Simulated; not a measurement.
## Geometry relaxation, with input and output: AlAs (part 1 of 2)

System: AlAs (slab, 8 atoms in the cell).
Method: DFT PBEsol, scalar-relativistic, plane waves, PAW, no spin polarisation.

The structure derives from an entry of the Crystallography Open Database. The input holds or restrains some coordinates. It belongs to a series of runs on one base structure; here: clean slab, lower half held. Figures and captions count atoms from 1; the log counts them from 0 in places.

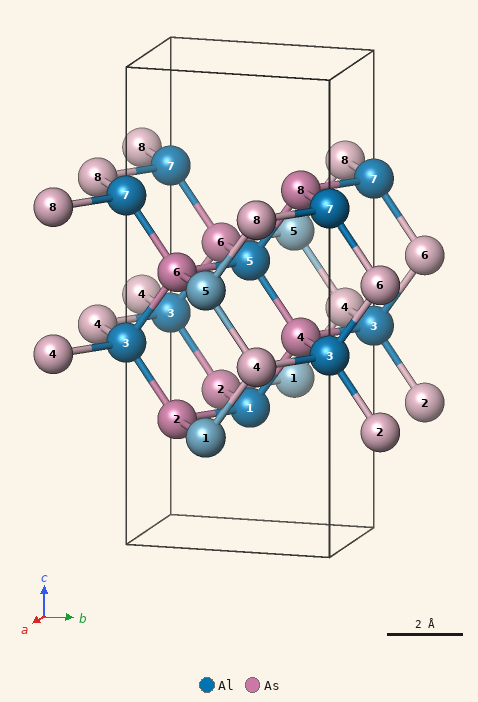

The input geometry (ball-and-stick view of the cell of the calculation, with the vacuum cut short, seen slightly off an axis; neighbours outside the cell are drawn fainter; atoms are numbered from 1 in the order of the input). An atom can appear more than once, as a periodic image.

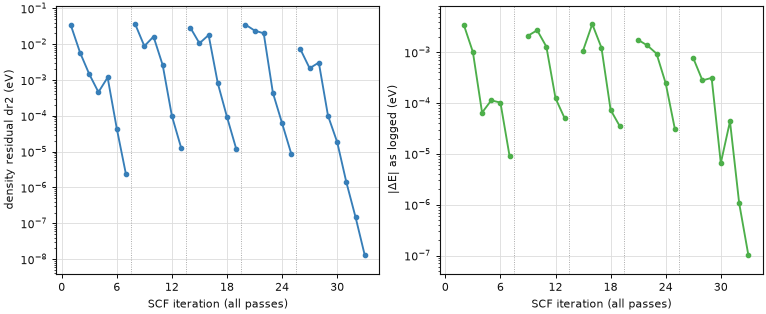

Convergence of the self-consistent field: density residual dr2 and size of the energy change against the SCF iteration. The dotted lines part the SCF passes of the relaxation: geometry steps, rejected trials and re-solves on a re-selected basis. The 5 passes take 6 to 8 iterations each, 33 in all.

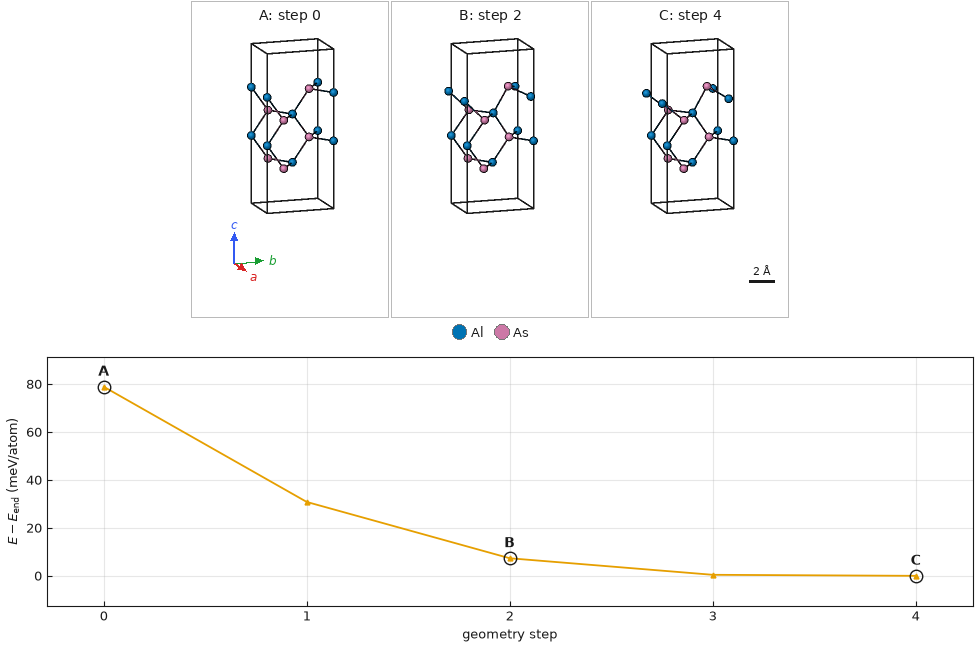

Frames of the restrained relaxation (ball-and-stick view of the cell of the calculation, with the vacuum cut short, seen slightly off an axis) above the curves, on which the letters mark them (the first geometry is step 0 here and step 1 in the log).

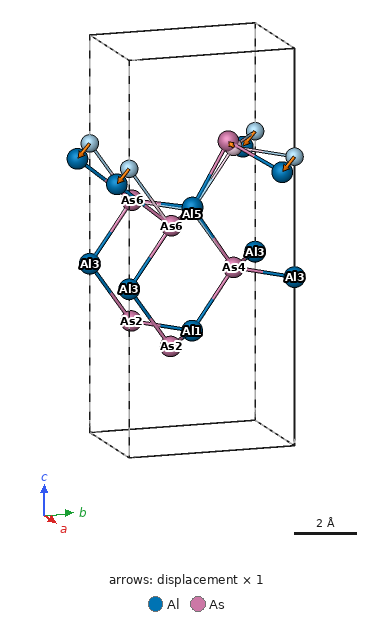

Start (faint) and end (solid) with the displacements as orange arrows, at true length (ball-and-stick view of the cell of the calculation, with the vacuum cut short, seen slightly off an axis). The largest move is that of Al7, 0.64 Å. By element the largest moves are Al 0.64 Å, As 0.27 Å. The cell doesn't change. Distances before and after: As4–Al5 2.457 → 2.524 Å, As6–Al7 2.457 → 2.405 Å, Al7–As8 2.457 → 2.424 Å, Al3–As6 2.457 → 2.479 Å. Among the angles that change: Al5–As8–Al7 109.5° → 89.7°, Al3–As6–Al7 109.5° → 93.3°, As6–Al7–As8 109.5° → 123.7°. The energy falls by 78.9 meV per atom in 4 geometry steps. The largest force component left free by the constraints goes from 1.3 to 0.018 eV/Å. (Atoms are counted from 1 in the order of the input.)

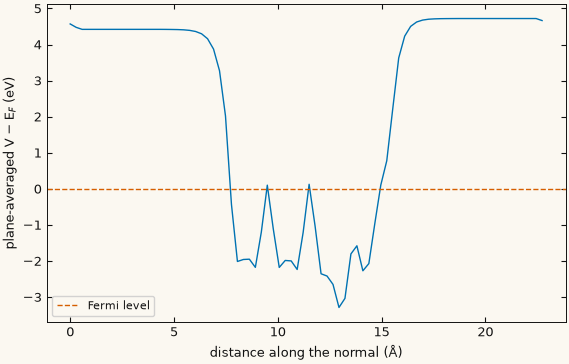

Plane average of the electrostatic potential energy of an electron across the cell, from the Fermi level. The vacuum level lies 4.72 eV above the Fermi level on the upper side and 4.42 eV on the lower.

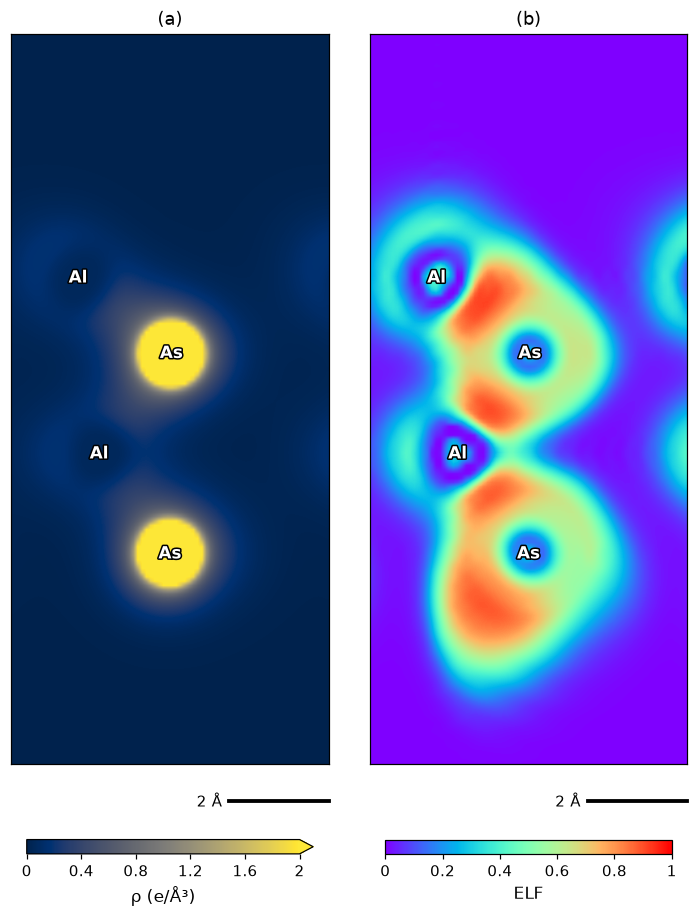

(a) valence electron density; (b) electron localisation function on the (100) plane of the calculation cell, a cut from vacuum to vacuum. Atoms in the plane: As and Al. The density dies away to nearly zero in the vacuum. In a PAW calculation such maps are meaningful between the atoms, not at the nuclei.

These pictures come from the run below.

Input file:
```yaml
crystal:
  lattice:
    - [4.0125456551, 0.0, 0.0]
    - [0.0, 5.6745964851, 0.0]
    - [0.0, 0.0, 23.0188184827]
  atoms:
    - { symbol: Al, position: [0.5, 0.5, 0.3692630882] }
    - { symbol: As, position: [0.0, 0.25, 0.3692630882] }
    - { symbol: Al, position: [0.0, 0.0, 0.4564210294] }
    - { symbol: As, position: [0.5, 0.75, 0.4564210294] }
    - { symbol: Al, position: [0.5, 0.5, 0.5435789706] }
    - { symbol: As, position: [0.0, 0.25, 0.5435789706] }
    - { symbol: Al, position: [0.0, 0.0, 0.6307369118] }
    - { symbol: As, position: [0.5, 0.75, 0.6307369118] }
basis:
  ecutwfc: 420
kpoints:
  mp_grid: { grid: [7, 5, 1] }
hamiltonian:
  xc: pbesol
scf:
  occupations: { method: gaussian, width: 0.05 }
output:
  forces: true
  eigenvalues: true
  write_density: true
  write_potential: true
  elf: true
  volumetric_format: npy
relax:
  adjacent_minimum: "off"
  f_tol: 0.03
  max_steps: 70
  constraints: [{ sites: [0, 1, 2, 3] }]
efield:
  axis: 3
  dipole_correction: true
  ramp_width: 0.04
```

Command:
```bash
dft run input.yaml --threads 4 --pin off --max-ram 10240MiB --backend cpu --events-out ev --progress --plain --runs-dir out
```

The program's output:
```
Engine: dft, x86_64-unknown-linux-gnu
Pseudopotentials: kind: paw
Pseudopotential: Al, paw, valence charge 3, recommended cutoff 420 eV (normal), Al.paw
Pseudopotential: As, paw, valence charge 15, recommended cutoff 420 eV (normal), As.paw
Functional definition: PBEsol
  exchange = pbesol_x
  correlation = pbesol_c
Crystal: 8 atoms, lattice volume = 524.129 Å³
Basis set: ecut = 420 eV, 10315 PW (Γ), exchange–correlation on 54×80×320 points (8 copies of the dense FFT grid, shifted against one another)
Bands: 44, of which v1, the nominal top of the filled ones, is band 36 counted from 1 (35 counted from 0)
Symmetry: 2 space group operations
k-points: 12 of 35 (time reversal used)
Non-local potential: Al, projectors of the file, l = 0: 2, l = 1: 2, l = 2: 1
Non-local potential: As, projectors of the file, l = 0: 2, l = 1: 2, l = 2: 3, l = 3: 1
PAW form: soft (Blöchl's): semilocal exchange-correlation on the pseudo side does not see the compensation charge
PAW frozen core: Al, regenerated for the run's functional, and the local potential with it (the file was generated under x = pbe(κ = 0.804, μ = 0.2195149727645171), c = pbe(β = 0.06672455060314922))
PAW frozen core: As, regenerated for the run's functional, and the local potential with it (the file was generated under x = pbe(κ = 0.804, μ = 0.2195149727645171), c = pbe(β = 0.06672455060314922))
PAW one-centre angular grid: Al, 110 points (default); XC on 64 Gauss nodes
PAW one-centre angular grid: As, 590 points (default); XC on 64 Gauss nodes
Initial density: superposition of atomic densities (neutral atoms: chi_scale 0, normalization atom), corrected by the library's trained network
Initial wavefunctions: pseudopotential atomic-orbital guess
Functional: x = pbesol(κ = 0.804, μ = 0.12345679012345678), c = pbesol(β = 0.046)
SCF iter   1: F=—  HF=-21350.127142 eV  |F-HF|=—  |Δ(HF+E_count)|=         —  Δρ=1.70e-3  dr2=3.34e-2  ethr=1.77e-3  p=0.000 e·Å  D=4.69e-15 V/Å  ΔV_dip=-0.00 eV  dr2_dipole=1.06e-7  V_vac-E_F(+/−)=4.60/4.60 eV  ⟨swp⟩=7.9  Hψ=2325  notcnv=0  defer=4
efield: sawtooth ramp at fractional position 0.9800 (placed from the atoms, in the widest stretch of the axis that holds none; the zero of the levels goes with the place), width 0.0400; the density the first Hamiltonian is built on has a dipole p = 0.000 e·Å; the dipole correction subtracts the counter field D = 4.69e-15 V/Å, which shifts the + side's vacuum level by -0.00 eV against the − side's; the planar-averaged density in the ramp window peaks in size at 6.4e-6 e/Å³
preconditioner: auto → Resta (q_TF=auto, 1.960 Å⁻¹)  ε∞=2.5  [insulator: Δε(μ)=0.841 eV  Ē_g=7.508 eV  σ=0.050 eV  W_gap=1.00  n_scr=66 (ndim 8)  ℏωp=9.2 eV  f_vac=0.580  D(μ)=0.00/eV (n_scr^D=0)  ε∞_Penn≈2.5  vacuum switching on, ρ_ref=4.1e-3 e/Å³]
SCF iter   2: F=—  HF=-21350.123636 eV  |F-HF|=—  |Δ(HF+E_count)|=   3.51e-3  Δρ=8.58e-4  dr2=5.81e-3  ethr=4.63e-5  p=0.000 e·Å  D=5.77e-5 V/Å  ΔV_dip=-0.00 eV  dr2_dipole=9.41e-7  V_vac-E_F(+/−)=4.51/4.51 eV  ⟨swp⟩=2.2  Hψ=773  notcnv=0  defer=25
SCF iter   3: F=—  HF=-21350.124644 eV  |F-HF|=—  |Δ(HF+E_count)|=   1.01e-3  Δρ=3.09e-4  dr2=1.46e-3  ethr=8.08e-6  p=-0.001 e·Å  D=-2.33e-4 V/Å  ΔV_dip=0.01 eV  dr2_dipole=1.97e-5  V_vac-E_F(+/−)=4.48/4.48 eV  ⟨swp⟩=2.0  Hψ=834  notcnv=0  defer=25
SCF iter   4: F=—  HF=-21350.124709 eV  |F-HF|=—  |Δ(HF+E_count)|=   6.49e-5  Δρ=1.14e-4  dr2=4.59e-4  ethr=2.03e-6  p=0.002 e·Å  D=6.60e-4 V/Å  ΔV_dip=-0.02 eV  dr2_dipole=1.59e-4  V_vac-E_F(+/−)=4.45/4.46 eV  ⟨swp⟩=3.0  Hψ=933  notcnv=0  defer=25
SCF iter   5: F=—  HF=-21350.124823 eV  |F-HF|=—  |Δ(HF+E_count)|=   1.13e-4  Δρ=1.06e-4  dr2=1.18e-3  ethr=6.37e-7  p=-0.004 e·Å  D=-1.26e-3 V/Å  ΔV_dip=0.03 eV  dr2_dipole=5.70e-4  V_vac-E_F(+/−)=4.46/4.44 eV  ⟨swp⟩=2.0  Hψ=604  notcnv=0  defer=25  recentre
SCF iter   6: F=—  HF=-21350.124721 eV  |F-HF|=—  |Δ(HF+E_count)|=   1.02e-4  Δρ=4.01e-5  dr2=4.39e-5  ethr=6.37e-7  p=0.001 e·Å  D=2.13e-4 V/Å  ΔV_dip=-0.00 eV  dr2_dipole=1.61e-5  V_vac-E_F(+/−)=4.45/4.45 eV  ⟨swp⟩=2.0  Hψ=589  notcnv=0  defer=25
SCF iter   7: F=-21350.124733 eV  HF=-21350.124730 eV  |F-HF|=3.13e-6  |Δ(HF+E_count)|=   8.92e-6  Δρ=1.64e-5  dr2=2.32e-6  ethr=3.12e-8  p=0.000 e·Å  D=1.79e-5 V/Å  ΔV_dip=-0.00 eV  dr2_dipole=1.30e-7  V_vac-E_F(+/−)=4.45/4.45 eV  ⟨swp⟩=20.5  Hψ=5136  notcnv=0
SCF 1 converged in 7 iterations: F = -21350.124733 eV  dr2 = 2.32e-6
  greatest PAW one-centre occupation: 0.999 electrons in one spin orbital (limit 2), on the As atom at site 1 (counted from 0), in its partial waves of l = 2
relax step   1: F+E_penalty+E_count = -21350.12473324 eV  Δ(F+E_penalty+E_count) = +0.000e0 eV  max|allowed force component| = 1.336e0 eV/Å  Δτ_max = 0.0000 Å  (7 SCF iters, dr2 threshold 2.25e-5 eV, accepted)
Initial density: handed on by an earlier stage of this run
Initial wavefunctions: those handed on with the density
iter 1 solved again at ethr=5.31e-5 eV; its pass at ethr=3.10e-3 eV (dr2=3.82e-2 eV) is discarded
SCF iter   1: F=—  HF=-21350.509876 eV  |F-HF|=—  |Δ(HF+E_count)|=         —  Δρ=2.28e-3  dr2=3.64e-2  ethr=5.31e-5  p=0.000 e·Å  D=1.79e-5 V/Å  ΔV_dip=-0.00 eV  dr2_dipole=8.80e-4  V_vac-E_F(+/−)=4.38/4.38 eV  ⟨swp⟩=1.8  Hψ=1993  notcnv=0  defer=25
efield: sawtooth ramp at fractional position 0.9800 (handed on by an earlier solve), width 0.0400; the density the first Hamiltonian is built on has a dipole p = 0.000 e·Å; the dipole correction subtracts the counter field D = 1.79e-5 V/Å, which shifts the + side's vacuum level by -0.00 eV against the − side's; the planar-averaged density in the ramp window peaks in size at 1.5e-7 e/Å³
preconditioner: auto → Resta (q_TF=auto, 1.960 Å⁻¹)  ε∞=2.5  [insulator: Δε(μ)=0.980 eV  Ē_g=7.565 eV  σ=0.050 eV  W_gap=1.00  n_scr=66 (ndim 8)  ℏωp=9.2 eV  f_vac=0.585  D(μ)=0.00/eV (n_scr^D=0)  ε∞_Penn≈2.5  vacuum switching on, ρ_ref=4.2e-3 e/Å³]
SCF iter   2: F=—  HF=-21350.507764 eV  |F-HF|=—  |Δ(HF+E_count)|=   2.11e-3  Δρ=1.16e-3  dr2=8.84e-3  ethr=5.05e-5  p=-0.016 e·Å  D=-5.43e-3 V/Å  ΔV_dip=0.12 eV  dr2_dipole=2.95e-4  V_vac-E_F(+/−)=4.50/4.38 eV  ⟨swp⟩=2.0  Hψ=677  notcnv=0  defer=25
SCF iter   3: F=—  HF=-21350.510475 eV  |F-HF|=—  |Δ(HF+E_count)|=   2.71e-3  Δρ=5.82e-4  dr2=1.63e-2  ethr=1.23e-5  p=-0.001 e·Å  D=-4.17e-4 V/Å  ΔV_dip=0.01 eV  dr2_dipole=7.53e-3  V_vac-E_F(+/−)=4.43/4.42 eV  ⟨swp⟩=2.1  Hψ=743  notcnv=0  defer=25  recentre
SCF iter   4: F=—  HF=-21350.509185 eV  |F-HF|=—  |Δ(HF+E_count)|=   1.29e-3  Δρ=2.28e-4  dr2=2.59e-3  ethr=1.23e-5  p=-0.025 e·Å  D=-8.60e-3 V/Å  ΔV_dip=0.20 eV  dr2_dipole=9.51e-4  V_vac-E_F(+/−)=4.57/4.38 eV  ⟨swp⟩=2.0  Hψ=648  notcnv=0  defer=25
SCF iter   5: F=—  HF=-21350.509061 eV  |F-HF|=—  |Δ(HF+E_count)|=   1.24e-4  Δρ=9.86e-5  dr2=9.93e-5  ethr=3.59e-6  p=-0.020 e·Å  D=-6.80e-3 V/Å  ΔV_dip=0.16 eV  dr2_dipole=8.05e-6  V_vac-E_F(+/−)=4.56/4.40 eV  ⟨swp⟩=1.8  Hψ=587  notcnv=0  defer=25
SCF iter   6: F=-21350.509121 eV  HF=-21350.509111 eV  |F-HF|=9.87e-6  |Δ(HF+E_count)|=   4.99e-5  Δρ=3.91e-5  dr2=1.30e-5  ethr=1.38e-7  p=-0.021 e·Å  D=-7.13e-3 V/Å  ΔV_dip=0.16 eV  dr2_dipole=1.88e-7  V_vac-E_F(+/−)=4.56/4.40 eV  ⟨swp⟩=21.3  Hψ=5684  notcnv=0
SCF 2 converged in 6 iterations: F = -21350.509121 eV  dr2 = 1.30e-5
  greatest PAW one-centre occupation: 0.999 electrons in one spin orbital (limit 2), on the As atom at site 7 (counted from 0), in its partial waves of l = 2
relax step   2: F+E_penalty+E_count = -21350.50912118 eV  Δ(F+E_penalty+E_count) = -3.844e-1 eV  max|allowed force component| = 8.702e-1 eV/Å  Δτ_max = 0.1949 Å  (6 SCF iters, dr2 threshold 1.00e-4 eV, accepted)
SCF iter   1: F=—  HF=-21350.693487 eV  |F-HF|=—  |Δ(HF+E_count)|=         —  Δρ=2.04e-3  dr2=2.92e-2  ethr=4.23e-4  p=-0.021 e·Å  D=-7.13e-3 V/Å  ΔV_dip=0.16 eV  dr2_dipole=6.02e-5  V_vac-E_F(+/−)=4.52/4.36 eV  ⟨swp⟩=4.7  Hψ=1371  notcnv=0  defer=26
efield: sawtooth ramp at fractional position 0.9800 (handed on by an earlier solve), width 0.0400; the density the first Hamiltonian is built on has a dipole p = -0.021 e·Å; the dipole correction subtracts the counter field D = -7.13e-3 V/Å, which shifts the + side's vacuum level by +0.16 eV against the − side's; the planar-averaged density in the ramp window peaks in size at 1.3e-7 e/Å³
preconditioner: auto → Resta (q_TF=auto, 1.960 Å⁻¹)  ε∞=2.5  [insulator: Δε(μ)=1.028 eV  Ē_g=7.589 eV  σ=0.050 eV  W_gap=1.00  n_scr=66 (ndim 8)  ℏωp=9.2 eV  f_vac=0.588  D(μ)=0.00/eV (n_scr^D=0)  ε∞_Penn≈2.5  vacuum switching on, ρ_ref=4.2e-3 e/Å³]
SCF iter   2: F=—  HF=-21350.694569 eV  |F-HF|=—  |Δ(HF+E_count)|=   1.08e-3  Δρ=1.12e-3  dr2=1.06e-2  ethr=4.06e-5  p=-0.017 e·Å  D=-5.90e-3 V/Å  ΔV_dip=0.14 eV  dr2_dipole=2.07e-3  V_vac-E_F(+/−)=4.53/4.39 eV  ⟨swp⟩=2.0  Hψ=832  notcnv=0  defer=26
SCF iter   3: F=—  HF=-21350.698151 eV  |F-HF|=—  |Δ(HF+E_count)|=   3.58e-3  Δρ=5.90e-4  dr2=1.80e-2  ethr=1.47e-5  p=-0.048 e·Å  D=-1.65e-2 V/Å  ΔV_dip=0.38 eV  dr2_dipole=7.16e-3  V_vac-E_F(+/−)=4.72/4.34 eV  ⟨swp⟩=2.2  Hψ=697  notcnv=0  defer=26
SCF iter   4: F=—  HF=-21350.696921 eV  |F-HF|=—  |Δ(HF+E_count)|=   1.23e-3  Δρ=1.93e-4  dr2=8.11e-4  ethr=1.47e-5  p=-0.030 e·Å  D=-1.02e-2 V/Å  ΔV_dip=0.23 eV  dr2_dipole=2.35e-4  V_vac-E_F(+/−)=4.62/4.38 eV  ⟨swp⟩=2.0  Hψ=647  notcnv=0  defer=26
SCF iter   5: F=—  HF=-21350.696995 eV  |F-HF|=—  |Δ(HF+E_count)|=   7.32e-5  Δρ=8.22e-5  dr2=9.30e-5  ethr=1.13e-6  p=-0.034 e·Å  D=-1.18e-2 V/Å  ΔV_dip=0.27 eV  dr2_dipole=3.74e-7  V_vac-E_F(+/−)=4.66/4.38 eV  ⟨swp⟩=2.0  Hψ=657  notcnv=0  defer=26
SCF iter   6: F=-21350.697035 eV  HF=-21350.697030 eV  |F-HF|=5.16e-6  |Δ(HF+E_count)|=   3.50e-5  Δρ=3.35e-5  dr2=1.21e-5  ethr=6.57e-8  p=-0.034 e·Å  D=-1.19e-2 V/Å  ΔV_dip=0.27 eV  dr2_dipole=3.63e-7  V_vac-E_F(+/−)=4.66/4.38 eV  ⟨swp⟩=21.8  Hψ=5862  notcnv=0
SCF 3 converged in 6 iterations: F = -21350.697035 eV  dr2 = 1.21e-5
relax step   3: F+E_penalty+E_count = -21350.69703479 eV  Δ(F+E_penalty+E_count) = -1.879e-1 eV  max|allowed force component| = 3.680e-1 eV/Å  Δτ_max = 0.1948 Å  (6 SCF iters, dr2 threshold 4.73e-5 eV, accepted)
```

A run of the PBEsol relaxation behind this (8 atoms in its input) needed 21 s (wall time) on 4 threads of Intel Xeon 6975P-C (Granite Rapids), with a peak memory of 0.99 GiB. The host was shared with other jobs. The program was a development build.
